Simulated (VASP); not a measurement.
Dielectric calculation, with input and output: Si₂N₂O (part 1 of 2)

The run: dielectric calculation of Si₂N₂O (Cmc2₁, 10 atoms in the cell). Method and program: Kohn-Sham DFT of a periodic cell, PBEsol, VASP PAW PBE potentials, recommended, no spin polarisation (VASP 6.6.1).

The structure derives from an entry of the Crystallography Open Database. It belongs to a series of runs on one base structure; here: grid = ENCUT=280 k=6x6x5 EDIFF=1e-08 PREC=Accurate LREAL=False SIGMA=0.01.

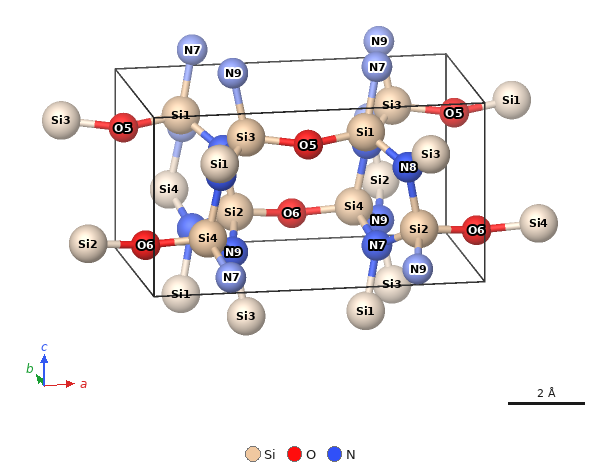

Figure 1. The structure as given in the input (ball-and-stick view of the cell 2 times as large as that of the calculation, set on its symmetry axes, seen slightly off an axis; neighbours outside the cell are drawn fainter; atoms are numbered from 1 in the order of the input). Near neighbours in the crystal (not all of them lie inside the picture): Si has 3 N at 1.67 to 1.76 Å and 1 O at 1.65 Å; O has 2 Si at 1.65 Å; N has 3 Si at 1.67 to 1.76 Å.

### INCAR
```
SYSTEM = Si2N2O
  PREC = Accurate
  ENCUT = 280
  EDIFF = 1E-8
  ISMEAR = 0
  SIGMA = 0.01
  LREAL = .FALSE.
  LASPH = .TRUE.
  NELM = 100
  ALGO = Normal
  ISIF = 2
  LWAVE = .FALSE.
  LCHARG = .FALSE.
  GGA = PS
  LEPSILON = .TRUE.
```

### KPOINTS
```
Automatic mesh
0
G
  6 6 5
  0 0 0
```

### POSCAR
```
Si2N2O
1.0
    4.4345000000     -2.7465000000      0.0000000000
    4.4345000000      2.7465000000      0.0000000000
    0.0000000000      0.0000000000      4.8490000000
Si O N
4 2 4
Direct
    0.0278000000      0.3338000000      0.2310000000
    0.9722000000      0.6662000000      0.7310000000
    0.6662000000      0.9722000000      0.2310000000
    0.3338000000      0.0278000000      0.7310000000
    0.7875000000      0.2125000000      0.2700000000
    0.2125000000      0.7875000000      0.7700000000
    0.0913000000      0.3441000000      0.8760000000
    0.9087000000      0.6559000000      0.3760000000
    0.6559000000      0.9087000000      0.8760000000
    0.3441000000      0.0913000000      0.3760000000
```

Run as:
```bash
cat potpaw_PBE.64/Si/POTCAR potpaw_PBE.64/O/POTCAR potpaw_PBE.64/N/POTCAR > POTCAR
mpirun -np 1 vasp_std > vasp.out
```

### OSZICAR
```
N       E                     dE             d eps       ncg     rms          rms(c)
DAV:   1     0.179245146532E+03    0.17925E+03   -0.17295E+04  2380   0.896E+02
DAV:   2    -0.810819892245E+02   -0.26033E+03   -0.25165E+03  3088   0.251E+02
DAV:   3    -0.937369064770E+02   -0.12655E+02   -0.12611E+02  2808   0.641E+01
DAV:   4    -0.939184605013E+02   -0.18155E+00   -0.18124E+00  2988   0.777E+00
DAV:   5    -0.939215872735E+02   -0.31268E-02   -0.31256E-02  2742   0.100E+00    0.249E+01
DAV:   6    -0.852300898009E+02    0.86915E+01   -0.30581E+01  2694   0.261E+01    0.129E+01
DAV:   7    -0.849177939159E+02    0.31230E+00   -0.15782E+00  3100   0.576E+00    0.580E+00
DAV:   8    -0.848425362082E+02    0.75258E-01   -0.10677E-01  2778   0.201E+00    0.141E+00
DAV:   9    -0.848396325732E+02    0.29036E-02   -0.18465E-02  2808   0.807E-01    0.305E-01
DAV:  10    -0.848414396993E+02   -0.18071E-02   -0.36876E-03  3238   0.415E-01    0.113E-01
[... 108 further cycles ...]
RMM:   4    -0.895021989916E+00   -0.28916E-01   -0.28324E-02  4113   0.807E-01    0.158E-01
RMM:   5    -0.903388608705E+00   -0.83666E-02   -0.59073E-04  4163   0.133E-01    0.586E-02
RMM:   6    -0.906042055807E+00   -0.26534E-02   -0.15354E-04  4004   0.673E-02    0.104E-02
RMM:   7    -0.906566779600E+00   -0.52472E-03   -0.79344E-06  4200   0.156E-02    0.577E-03
RMM:   8    -0.906727250834E+00   -0.16047E-03   -0.15145E-06  3967   0.684E-03    0.818E-04
RMM:   9    -0.906754182220E+00   -0.26931E-04   -0.37619E-07  4214   0.171E-03    0.362E-04
RMM:  10    -0.906759291206E+00   -0.51090E-05   -0.30273E-07  4114   0.102E-03    0.192E-04
RMM:  11    -0.906758187338E+00    0.11039E-05   -0.36212E-07  4116   0.708E-04    0.352E-05
RMM:  12    -0.906757343383E+00    0.84395E-06   -0.21039E-07  3535   0.534E-04    0.216E-05
RMM:  13    -0.906757224745E+00    0.11864E-06   -0.30228E-07  3236   0.516E-04    0.603E-06
```

### Parts of OUTCAR
```
SYSTEM = Si2N2O
   PREC = Accurate
   ENCUT = 280
   EDIFF = 1E-8
   ISMEAR = 0
   LREAL = .FALSE.
   LASPH = .TRUE.
   NELM = 100
   ISIF = 2
   GGA = PS
   LEPSILON = .TRUE.

 Found     39 irreducible k-points:

 Following reciprocal coordinates:
            Coordinates               Weight
  0.000000  0.000000  0.000000      1.000000
  0.166667  0.000000  0.000000      4.000000
  0.333333 -0.000000  0.000000      4.000000
  0.500000  0.000000  0.000000      2.000000
  0.166667  0.166667  0.000000      2.000000
  0.333333  0.166667  0.000000      4.000000
   k-points           NKPTS =     39   k-points in BZ     NKDIM =     39   number of bands    NBANDS=     30
   number of dos      NEDOS =    301   number of ions     NIONS =     10
   total plane-waves  NPLWV =  21952
   dimension x,y,z NGX =    28 NGY =   28 NGZ =   28
   dimension x,y,z NGXF=    56 NGYF=   56 NGZF=   56
   ions per type =               4   2   4
   NGX,Y,Z   is equivalent  to a cutoff of   8.92,  8.92,  9.60 a.u.
   NGXF,Y,Z  is equivalent  to a cutoff of  17.85, 17.85, 19.20 a.u.
 SYSTEM =  Si2N2O
   PREC   = accura    normal or accurate (medium, high low for compatibility)
   ISTART =      0    job   : 0-new  1-cont  2-samecut
   ICHARG =      2    charge: 1-file 2-atom 10-const
   ISPIN  =      1    spin polarized calculation?
   LNONCOLLINEAR =      F non collinear calculations
   LSORBIT =      F    spin-orbit coupling
   LASPH  =      T    aspherical Exc in radial PAW
   ENCUT  =  280.0 eV  20.58 Ry    4.54 a.u.   7.12  7.12  6.62*2*pi/ulx,y,z
   NELM   =    100;   NELMIN=  2; NELMDL= -5     # of ELM steps
   EDIFF  = 0.1E-07   stopping-criterion for ELM
   LREAL  =      F    real-space projection
   EDIFFG = 0.1E-06   stopping-criterion for IOM
   NSW    =      0    number of steps for IOM
   IBRION =     -1    ionic relax: 0-MD 1-quasi-New 2-CG
   NFREE  =      0    steps in history (QN), initial steepest desc. (CG)
   ISIF   =      2    stress and relaxation
   ISYM   =      2    0-nonsym 1-usesym 2-fastsym
   POTIM  = 0.5000    time-step for ionic-motion
   TEBEG  =    0.0;   TEEND  =   0.0 temperature during run
   PSTRESS=    0.0 pullay stress
   NELECT =      48.0000    total number of electrons
   NUPDOWN=      -1.0000    fix difference up-down
   EMIN   =  10.00;   EMAX   =-10.00  energy-range for DOS
   EFERMI =   0.00;   METHOD = LEGACY
   ISMEAR =     0;   SIGMA  =   0.01  broadening in eV -4-tet -1-fermi 0-gaus
   EFERMI_NEDOS =   21; number of points for ismear=-14 and -15
   IALGO  =     38    algorithm
   IMIX   =      4    mixing-type and parameters
     AMIX     =   0.40;   BMIX     =  1.00
     AMIX_MAG =   1.60;   BMIX_MAG =  1.00
  volume/ion in A,a.u.               =      11.81        79.71
  Fermi-wavevector in a.u.,A,eV,Ry     =   1.212606  2.291493 20.006192  1.470414
  Thomas-Fermi vector in A             =   2.348085
   LORBIT       =      0    0 simple, 1 ext, 2 COOP (PROOUT), +10 PAW based schemes
   GGA     = PS    functional components
   LHFCALC =     F    Hartree Fock is set to
   AEXX    =    0.0000 exact exchange contribution
   IVDW    =     0    specifies the selected vdW correction
   LEPSILON=     T    determine dielectric tensor
   LRPA    =     F    only Hartree local field effects (RPA)
 non-spin polarized calculation
 Gauss-broadening in eV      SIGMA  =   0.01
  energy-cutoff  :      280.00
  volume of cell :      118.12
 maximum number of plane-waves:      1272
   NGX = 15   NGY = 15   NGZ = 13

--------------------------------------- Ionic step        1  -------------------------------------------

 number of electron      48.0000008 magnetization

 E-fermi :   4.1207     XC(G=0): -10.0202     alpha+bet :-12.3328

 val. band max:        4.0103226738   @ k =   0.0000   0.0000   0.0000
 cond. band min:       8.9536417488   @ k =   0.0000   0.0000   0.0000
 fundamental gap:      4.9433190751
 Fermi energy:         4.1206723393

 k-point     1 :       0.0000    0.0000    0.0000
  band No.  band energies     occupation
      1     -15.2614      2.00000
      2     -14.6719      2.00000
      3     -12.4724      2.00000
      4     -10.7409      2.00000
      5     -10.7051      2.00000
      6     -10.5915      2.00000
      7      -5.1981      2.00000
      8      -4.7950      2.00000
      9      -4.4189      2.00000
     10      -2.4383      2.00000
     11      -1.6445      2.00000
     12      -1.6418      2.00000
     13      -1.1613      2.00000
     14      -0.5793      2.00000
     15      -0.0914      2.00000
     16       0.7656      2.00000
     17       1.3070      2.00000
     18       1.7660      2.00000
     19       1.9377      2.00000
     20       2.1664      2.00000
     21       2.4308      2.00000
     22       2.8466      2.00000
     23       3.0692      2.00000
     24       4.0103      2.00000
     25       8.9536      0.00000
     26      10.3044      0.00000
     27      10.4924      0.00000
     28      11.4411      0.00000
     29      11.8780      0.00000
     30      12.3277      0.00000

 k-point     2 :       0.1667    0.0000    0.0000
  band No.  band energies     occupation
      1     -15.2098      2.00000
      2     -14.6782      2.00000
      3     -12.4676      2.00000
      4     -11.2884      2.00000
      5     -10.5553      2.00000
      6     -10.3216      2.00000
      7      -5.2206      2.00000
      8      -4.5838      2.00000
      9      -4.1578      2.00000
     10      -2.4619      2.00000
     11      -1.7842      2.00000
     12      -1.6497      2.00000
     13      -1.3508      2.00000
     14      -0.1634      2.00000
     15      -0.1519      2.00000
     16       0.6572      2.00000
     17       1.2654      2.00000
     18       1.6370      2.00000
     19       1.7870      2.00000
     20       2.0099      2.00000
     21       2.3847      2.00000
     22       2.8545      2.00000
     23       3.0814      2.00000
     24       3.9295      2.00000
     25       9.3390      0.00000
     26      10.2919      0.00000
     27      10.7534      0.00000
     28      11.4858      0.00000
     29      11.7785      0.00000
     30      12.2242      0.00000

 k-point     3 :       0.3333   -0.0000    0.0000
  band No.  band energies     occupation
      1     -15.0954      2.00000
      2     -14.7008      2.00000
      3     -12.4331      2.00000
      4     -11.8099      2.00000
      5     -10.4487      2.00000
      6     -10.2112      2.00000
      7      -4.9887      2.00000
      8      -4.4076      2.00000
      9      -3.5179      2.00000
     10      -2.7451      2.00000
     11      -2.0488      2.00000
     12      -1.6992      2.00000
     13      -1.1264      2.00000
     14      -0.3823      2.00000
     15       0.1749      2.00000
     16       0.3989      2.00000
     17       1.1617      2.00000
     18       1.2371      2.00000
     19       1.6658      2.00000
     20       1.8884      2.00000
     21       2.2408      2.00000
     22       2.7726      2.00000
     23       3.1472      2.00000
     24       3.7330      2.00000
     25      10.1936      0.00000
     26      10.5609      0.00000
     27      11.0334      0.00000
     28      11.3857      0.00000
     29      11.7728      0.00000
     30      12.2534      0.00000

 k-point     4 :       0.5000    0.0000    0.0000
  band No.  band energies     occupation
      1     -15.0235      2.00000
      2     -14.7268      2.00000
      3     -12.3710      2.00000
      4     -12.0665      2.00000
      5     -10.3096      2.00000
      6     -10.3000      2.00000
      7      -4.7745      2.00000
      8      -4.3294      2.00000
      9      -3.1654      2.00000
     10      -2.9930      2.00000
     11      -2.2298      2.00000
     12      -1.5792      2.00000
     13      -0.8404      2.00000
     14      -0.7177      2.00000
     15       0.0945      2.00000
     16       0.3505      2.00000
     17       0.9529      2.00000
     18       1.2095      2.00000
     19       1.7548      2.00000
     20       1.7702      2.00000
     21       2.1636      2.00000
     22       2.6563      2.00000
     23       3.2532      2.00000
     24       3.5677      2.00000
     25      10.8659      0.00000
     26      10.9008      0.00000
     27      11.0685      0.00000
     28      11.0925      0.00000
     29      11.8803      0.00000
     30      12.3949      0.00000
```

Timing: the VASP run behind this (10 atoms in its input) took 4.1 min on one MPI rank of Intel Xeon 6975P-C (Granite Rapids). The host was shared with other jobs.
